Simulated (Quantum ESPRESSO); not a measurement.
SrNbO3: band-structure run (part 2 of 2)

The same run, continued: SrNbO3 (5 atoms in the cell); Kohn-Sham DFT of a periodic cell, PBEsol, GBRV 1.5 PBEsol, no spin polarisation (Quantum ESPRESSO 7.5); cutoff 612.26 eV, 7×7×7 k-mesh, fermi-dirac of 0.05 eV. The structure derives from a Materials Project entry.

Geometry of the input (Å; fractional positions):
```
4.0697  0.0000  0.0000
0.0000  4.0697  0.0000
0.0000  0.0000  4.0697
Nb 0.0000  0.0000  0.0000
Sr 0.5000  0.5000  0.5000
O  0.5000  0.0000  0.0000
O  0.0000  0.0000  0.5000
O  0.0000  0.5000  0.0000
```

## Output, continued
```
     iteration #  6     ecut=    45.00 Ry     beta= 0.50
     Davidson diagonalization with overlap
     ethr =  2.36E-06,  avg # of iterations =  4.1

     negative rho (up, down):  6.625E-02 0.000E+00

     total energy              =    -285.30395314 Ry
     estimated scf accuracy    <       0.00041321 Ry

     iteration #  7     ecut=    45.00 Ry     beta= 0.50
     Davidson diagonalization with overlap
     ethr =  1.01E-06,  avg # of iterations =  1.9

     negative rho (up, down):  6.622E-02 0.000E+00

     total energy              =    -285.30394177 Ry
     estimated scf accuracy    <       0.00007039 Ry

     iteration #  8     ecut=    45.00 Ry     beta= 0.50
     Davidson diagonalization with overlap
     ethr =  1.72E-07,  avg # of iterations =  3.8

     negative rho (up, down):  6.621E-02 0.000E+00

     total energy              =    -285.30396559 Ry
     estimated scf accuracy    <       0.00001516 Ry

     iteration #  9     ecut=    45.00 Ry     beta= 0.50
     Davidson diagonalization with overlap
     ethr =  3.70E-08,  avg # of iterations =  1.9

     negative rho (up, down):  6.621E-02 0.000E+00

     total energy              =    -285.30396596 Ry
     estimated scf accuracy    <       0.00000192 Ry

     iteration # 10     ecut=    45.00 Ry     beta= 0.50
     Davidson diagonalization with overlap
     ethr =  4.68E-09,  avg # of iterations =  3.8

     negative rho (up, down):  6.621E-02 0.000E+00

     total energy              =    -285.30396655 Ry
     estimated scf accuracy    <       0.00000016 Ry

     iteration # 11     ecut=    45.00 Ry     beta= 0.50
     Davidson diagonalization with overlap
     ethr =  3.82E-10,  avg # of iterations =  2.8

     negative rho (up, down):  6.621E-02 0.000E+00

     total energy              =    -285.30396657 Ry
     estimated scf accuracy    <          2.7E-09 Ry

     iteration # 12     ecut=    45.00 Ry     beta= 0.50
     Davidson diagonalization with overlap
     ethr =  6.66E-12,  avg # of iterations =  4.1

     negative rho (up, down):  6.621E-02 0.000E+00

     total energy              =    -285.30396658 Ry
     estimated scf accuracy    <          1.5E-09 Ry

     iteration # 13     ecut=    45.00 Ry     beta= 0.50
     Davidson diagonalization with overlap
     ethr =  3.68E-12,  avg # of iterations =  2.0

     negative rho (up, down):  6.621E-02 0.000E+00

     End of self-consistent calculation

          k = 0.0000 0.0000 0.0000 (  2325 PWs)   bands (ev):

   -43.5347 -23.2668 -19.7414 -19.7414 -19.7414  -7.2446  -6.6976  -6.6976
    -5.2561  -5.2561  -5.2561   7.4048   7.4048   7.4048   8.4820   8.4820
     8.4820   9.1159   9.1159   9.1159  11.8994  11.8994  11.8994  14.5786
    14.8059  14.8059  15.9035  15.9035  17.9720

          k = 0.0000 0.0000 0.1429 (  2325 PWs)   bands (ev):

   -43.5344 -23.2650 -19.7667 -19.7404 -19.7404  -7.2540  -6.6924  -6.6124
    -5.2516  -5.2516  -5.1583   7.0818   7.3671   7.3671   8.2319   8.2319
     8.3402   8.5035   9.0370   9.0370  11.9471  12.4177  12.4177  14.9821
    15.1099  15.1162  15.9082  16.6237  17.8132

          k = 0.0000 0.0000 0.2857 (  2316 PWs)   bands (ev):

   -43.5337 -23.2610 -19.8225 -19.7382 -19.7382  -7.3619  -6.6809  -6.2813
    -5.2414  -5.2414  -4.9669   6.1528   7.2857   7.2857   7.6902   7.7592
     7.7592   8.0527   8.9499   8.9499  12.0604  13.4670  13.4670  15.6704
    15.7687  15.9451  16.1623  17.4650  17.9441

          k = 0.0000 0.0000 0.4286 (  2324 PWs)   bands (ev):

   -43.5331 -23.2579 -19.8664 -19.7365 -19.7365  -7.4670  -6.6715  -5.9469
    -5.2332  -5.2332  -4.8331   5.3126   7.2389   7.2389   7.3142   7.4323
     7.4323   7.8461   8.9057   8.9057  12.1586  14.3115  14.3115  15.9026
    16.2665  16.3867  17.1912  17.3599  18.2945

          k = 0.0000 0.1429 0.1429 (  2323 PWs)   bands (ev):

   -43.5341 -23.2631 -19.7667 -19.7651 -19.7394  -7.2247  -6.6294  -6.6176
    -5.2466  -5.2059  -5.1158   6.9077   7.1573   7.3243   7.7515   8.0390
     8.4130   8.4652   8.6883   8.9162  12.3961  12.5157  12.7511  15.3479
    15.3858  15.3923  16.2838  16.9778  17.8085

          k = 0.0000 0.1429 0.2857 (  2319 PWs)   bands (ev):

   -43.5334 -23.2587 -19.8222 -19.7642 -19.7373  -7.2735  -6.6176  -6.3430
    -5.2354  -5.1700  -4.9707   6.1303   6.7293   7.2300   7.2847   7.6318
     7.9010   8.4340   8.5967   8.7879  12.5454  13.4959  13.5952  15.9601
    16.0300  16.2117  16.5459  17.6053  18.2726

          k = 0.0000 0.1429 0.4286 (  2316 PWs)   bands (ev):

   -43.5328 -23.2553 -19.8665 -19.7629 -19.7356  -7.3554  -6.6031  -6.0541
    -5.2264  -5.1365  -4.8595   5.3083   6.3934   7.1671   7.1671   7.3359
     7.6803   8.4104   8.4640   8.7335  12.6320  14.3222  14.3770  16.3086
    16.5646  16.6083  17.4042  17.4234  18.3354

          k = 0.0000 0.2857 0.2857 (  2308 PWs)   bands (ev):

   -43.5327 -23.2536 -19.8229 -19.8204 -19.7352  -7.1449  -6.4594  -6.3913
    -5.2220  -5.0517  -4.9483   5.9282   6.1192   6.3820   7.1047   7.3355
     7.8767   8.1668   8.5882   8.9796  13.4857  13.6184  14.0955  16.3063
    16.5900  16.8465  17.2025  17.8305  18.3812

          k = 0.0000 0.2857 0.4286 (  2319 PWs)   bands (ev):

   -43.5321 -23.2494 -19.8668 -19.8212 -19.7336  -7.1146  -6.4473  -6.2304
    -5.2112  -4.9771  -4.8912   5.2972   5.6502   6.2017   7.0094   7.1018
     7.8724   8.1071   8.5048   9.1074  13.6041  14.3465  14.7094  16.4827
    17.0163  17.4344  17.5676  17.9747  18.4710

          k = 0.0000 0.4286 0.4286 (  2322 PWs)   bands (ev):

   -43.5316 -23.2447 -19.8673 -19.8668 -19.7319  -6.9280  -6.3584  -6.3213
    -5.1988  -4.8772  -4.8645   5.2267   5.2392   5.3912   6.8877   6.9091
     8.0184   8.0820   8.4043   9.4092  14.3560  14.3747  15.1706  16.3858
    17.3590  17.5732  18.4746  18.6090  18.6400

          k = 0.1429 0.1429 0.1429 (  2319 PWs)   bands (ev):

   -43.5338 -23.2610 -19.7657 -19.7657 -19.7639  -7.1656  -6.6021  -6.6021
    -5.2174  -5.2174  -5.0633   6.7276   7.1190   7.1190   7.6391   7.6391
     8.1520   8.6462   8.6462   8.6651  12.7413  12.8253  12.8253  15.6431
    15.6535  15.6535  16.9778  16.9778  17.9360

          k = 0.1429 0.1429 0.2857 (  2316 PWs)   bands (ev):

   -43.5331 -23.2564 -19.8218 -19.7634 -19.7632  -7.1692  -6.5661  -6.3742
    -5.2446  -5.1427  -4.9601   6.1014   6.5852   6.9135   7.1590   7.3062
     7.9701   8.4787   8.5660   8.6607  12.9004  13.6313  13.6480  16.1997
    16.2481  16.4358  16.9726  17.8471  18.1517

          k = 0.1429 0.1429 0.4286 (  2317 PWs)   bands (ev):

   -43.5325 -23.2528 -19.8664 -19.7622 -19.7616  -7.2354  -6.5359  -6.1058
    -5.2679  -5.0613  -4.8907   5.3057   6.2543   6.6734   6.9714   7.2379
     8.0404   8.3056   8.5095   8.5502  12.9904  14.3968  14.4133  16.7045
    16.7560  16.9468  17.3191  17.7334  17.9784

          k = 0.1429 0.2857 0.2857 (  2313 PWs)   bands (ev):

   -43.5324 -23.2513 -19.8218 -19.8200 -19.7614  -7.0108  -6.4199  -6.3815
    -5.2467  -5.1002  -4.9287   5.9137   6.1215   6.4108   6.7318   6.9349
     7.6813   8.4519   8.5256   8.9903  13.6941  13.7714  14.1476  16.5544
    16.7099  16.9201  17.5663  17.9846  18.2820

          k = 0.1429 0.2857 0.4286 (  2321 PWs)   bands (ev):

   -43.5318 -23.2472 -19.8661 -19.8202 -19.7598  -6.9736  -6.3821  -6.2112
    -5.2708  -4.9978  -4.9261   5.2994   5.7087   6.2052   6.5735   6.7983
     7.7101   8.4053   8.4712   9.1151  13.8070  14.4635  14.7531  16.8370
    17.0988  17.3548  17.7521  17.9392  18.2944

          k = 0.1429 0.4286 0.4286 (  2322 PWs)   bands (ev):

   -43.5313 -23.2426 -19.8661 -19.8657 -19.7581  -6.7662  -6.3025  -6.2634
    -5.2516  -4.9532  -4.9239   5.2297   5.3460   5.4109   6.5561   6.5846
     7.6831   8.4436   8.4806   9.4197  14.4987  14.5156  15.2284  16.5491
    17.4709  17.8464  17.8992  18.1171  18.7961

          k = 0.2857 0.2857 0.2857 (  2323 PWs)   bands (ev):

   -43.5317 -23.2462 -19.8193 -19.8193 -19.8189  -6.7563  -6.3187  -6.3187
    -5.2221  -5.2221  -4.9341   5.8314   6.1266   6.1266   6.4419   6.4419
     6.6663   8.7904   8.7904   9.1047  14.2521  14.2603  14.2603  16.6330
    17.0604  17.0604  17.9728  17.9728  19.1051

          k = 0.2857 0.2857 0.4286 (  2325 PWs)   bands (ev):

   -43.5311 -23.2421 -19.8646 -19.8183 -19.8174  -6.6589  -6.2177  -6.1733
    -5.3398  -5.1081  -4.9904   5.3035   5.7588   6.1243   6.1758   6.2306
     6.6318   8.8282   8.9639   9.2080  14.3425  14.7933  14.8871  16.9018
    16.9799  17.1423  17.7322  18.4082  19.1199

          k = 0.2857 0.4286 0.4286 (  2324 PWs)   bands (ev):

   -43.5306 -23.2380 -19.8634 -19.8634 -19.8159  -6.3949  -6.1475  -6.1030
    -5.3547  -5.1531  -5.0837   5.2366   5.4055   5.6271   6.1001   6.1492
     6.3762   9.0437   9.0747   9.4465  14.8846  14.9091  15.3435  16.4536
    16.9521  17.0206  18.0101  18.6944  19.1624

          k = 0.4286 0.4286 0.4286 (  2326 PWs)   bands (ev):

   -43.5300 -23.2343 -19.8616 -19.8613 -19.8613  -6.0811  -5.9552  -5.9552
    -5.3813  -5.3813  -5.2694   5.2423   5.2423   5.5802   5.8190   5.9039
     5.9039   9.4185   9.4185   9.4907  15.3067  15.4242  15.4242  16.3102
    16.3102  16.4289  18.5900  18.5900  18.6087

     the Fermi energy is    12.9835 ev

!    total energy              =    -285.30396658 Ry
     estimated scf accuracy    <          1.9E-10 Ry
     smearing contrib. (-TS)   =      -0.00066607 Ry
     internal energy E=F+TS    =    -285.30330051 Ry

     The total energy is F=E-TS. E is the sum of the following terms:
     one-electron contribution =     -68.22420116 Ry
     hartree contribution      =      56.74169134 Ry
     xc contribution           =     -58.15576751 Ry
     ewald contribution        =    -215.66502317 Ry

     convergence has been achieved in  13 iterations

     negative rho (up, down):  6.621E-02 0.000E+00

     Forces acting on atoms (cartesian axes, Ry/au):

     atom    1 type  1   force =     0.00000000    0.00000000    0.00000000
     atom    2 type  2   force =     0.00000000    0.00000000    0.00000000
     atom    3 type  3   force =     0.00000000    0.00000000    0.00000000
     atom    4 type  3   force =     0.00000000    0.00000000    0.00000000
     atom    5 type  3   force =     0.00000000    0.00000000    0.00000000

     Total force =     0.000000     Total SCF correction =     0.000000

     Computing stress (Cartesian axis) and pressure

     negative rho (up, down):  6.621E-02 0.000E+00
          total   stress  (Ry/bohr**3)                   (kbar)     P=      -67.75
  -0.00046057   0.00000000   0.00000000          -67.75        0.00        0.00
   0.00000000  -0.00046057   0.00000000            0.00      -67.75        0.00
   0.00000000   0.00000000  -0.00046057            0.00        0.00      -67.75

=------------------------------------------------------------------------------=
   JOB DONE.
=------------------------------------------------------------------------------=
```

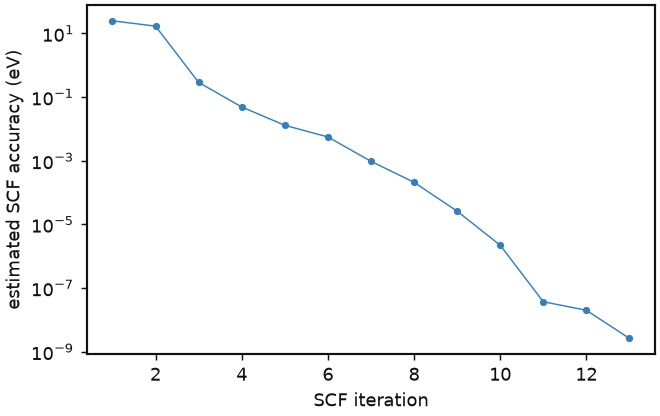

Fig. 1: Convergence of the self-consistent field: estimated SCF accuracy against the iteration. The field takes 13 iterations in all.

Run time: a run of the PBEsol band structure behind this (5 atoms in its input) needed 64 s of wall time on 2 MPI ranks of Arm Neoverse V2. The host was shared with other jobs, which can slow a run.
